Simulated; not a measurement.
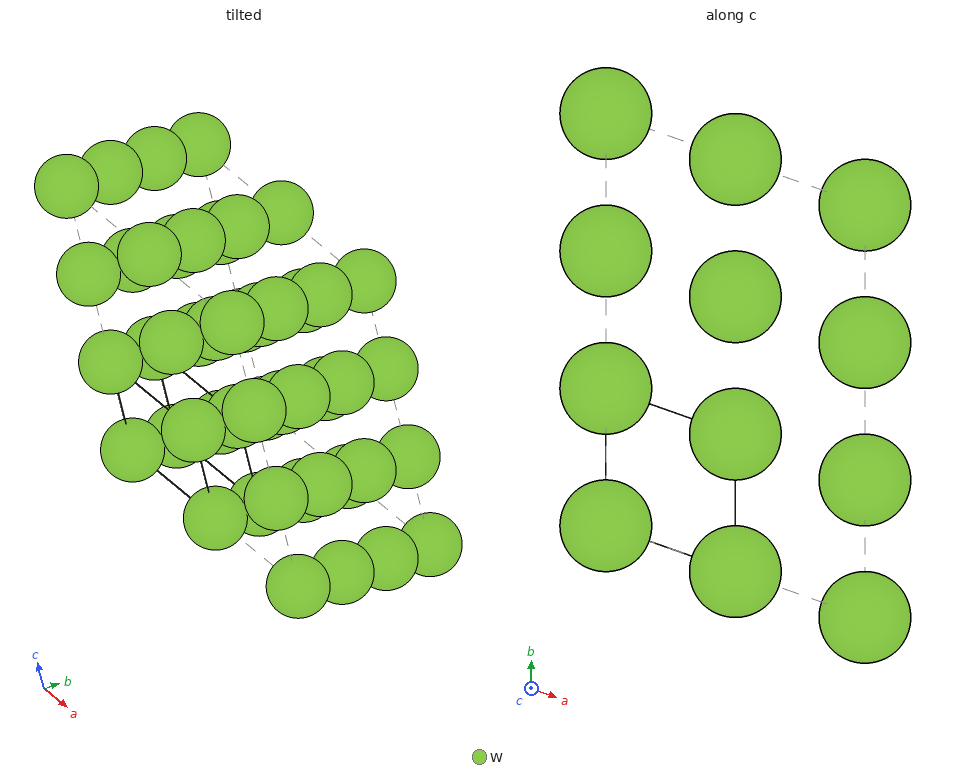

Structure drawing (spheres-only), viewed slightly off an axis and along the c axis. One simulation cell is drawn solid; the view covers 2×3×3 cells.

The program read this input:
```yaml
crystal:
  lattice:
    - [-1.4231041611, 1.4231041611, 2.0122692838]
    - [1.4231041611, -1.4231041611, 2.0122692838]
    - [1.4231041611, 1.4231041611, -2.0122692838]
  atoms:
    - { symbol: W, position: [0.0, 0.0, 0.0] }
basis:
  ecutwfc: 420
kpoints:
  mp_grid: { grid: [24, 24, 24] }
hamiltonian:
  xc: pbesol
scf:
  occupations: { method: gaussian, width: 0.15 }
output:
  forces: true
  stress: true
  eigenvalues: true
  write_density: true
  write_potential: true
  elf: true
  volumetric_format: npy
```
Run as:
```sh
dft run input.yaml --threads 1 --pin off --max-ram 2560MiB --backend cpu --events-out ev --progress --plain --runs-dir out
```

Method used: unnamed code, DFT PBEsol, scalar-relativistic, plane waves, PAW. It ran with 420 eV cutoff, a 24×24×24 mesh of k-points, Gaussian smearing of 0.15 eV, no spin polarisation.

Is it conducting or gapped at this level?

Answer. A metal: bands cross the Fermi level.

Under what pressure is the structure?

Answer. The computed pressure is -5.8 GPa (stretched: it would shrink).

The structure comes from a measured structure from the Crystallography Open Database. The cell was then strained or its atoms displaced on purpose. The program was used for an electronic-structure calculation on it.

At this level of theory the run's own cell isn't at rest (stretched, at -6 GPa), so its distances can differ from those at equilibrium, the more so the softer the solid.

A run of the PBEsol single point behind this needed 21 s on one thread of Intel Xeon at 2.7 GHz, with a peak memory of 0.48 GiB. The host was shared with other jobs. The program was a development build.
